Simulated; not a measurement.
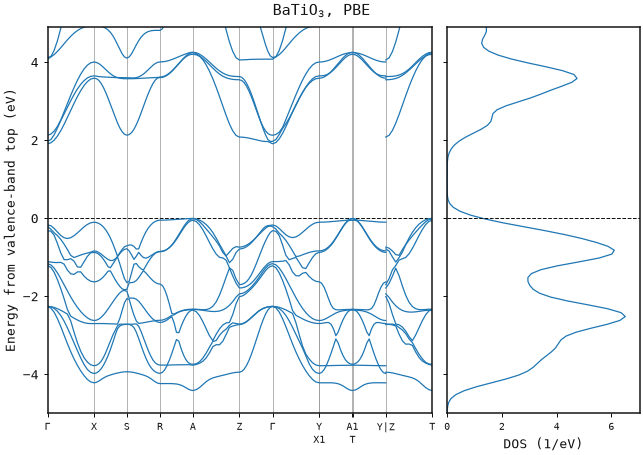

Band structure and density of states. Energies are counted from the top of the valence band. The DOS curve is built from the levels of the k mesh with Gaussians 0.55 eV wide, which also blur the band edges; ripples of that width can come from the mesh.

System: BaTiO3, space group Amm2 (No. 38), 5 atoms in the primitive cell.

```xyz
5
Lattice="3.9855 0.0000 0.0000 0.0000 2.8369 2.8451 0.0000 -2.8369 2.8451" Properties=species:S:1:pos:R:3 pbc="T T T"
Ba    0.0000    0.0000    0.0000
Ti    1.9928    0.0000    2.9157
O     1.9928    1.3804    4.2594
O     1.9928   -1.3804    4.2594
O     0.0000    0.0000    2.7735
```

PBE, built-in PAW, no spin polarisation, no spin-orbit coupling, 7×7×7 k mesh, 420 eV cutoff, Fermi-Dirac smearing of 0.05 eV.

**What does the band structure say about the gap?**

The material is gapped. The gap along this path is 1.91 eV and indirect, from the valence-band top at A to the conduction-band bottom at Γ; the smallest direct gap is 2.08 eV, at Γ. At R the top valence band lies only 0.05 eV lower.

**How many bands meet at the valence-band top?**

The top valence level at A is a single band, not degenerate (spin aside). The next level lies only 0.01 eV lower.

**What are the direct gaps at A, Y and Γ?**

The direct gaps are 4.20 eV at A, 3.69 eV at Y and 2.08 eV at Γ.

**How much do the top valence band and the lowest conduction band disperse along the path?**

The top valence band spans 1.0 eV and the lowest conduction band 2.3 eV.

LDA, GGA and most meta-GGA functionals understate gaps. In reduced coordinates of the cell that was run, X is (0, 0.499, −0.499), S is (0, 0, −0.5), R is (−0.5, 0, −0.5), A is (−0.5, 0.499, −0.499), Z is (−0.5, 0, 0), Y is (0, −0.5, −0.5), X1 is (0, −0.499, −0.501), A1 is (−0.5, −0.499, −0.501) and T is (−0.5, −0.5, −0.5).

Cost: a run of the PBE band structure behind this (5 atoms in its input) needed 28 s of wall time on one thread of Intel Xeon at 2.3 GHz, with a peak memory of 0.52 GiB. Command: `dft run input.yaml --threads 1 --pin off --max-ram 3584MiB --backend cpu --events-out ev --progress --plain --runs-dir out`. The host was shared, so the time is rough. The program was a development build.
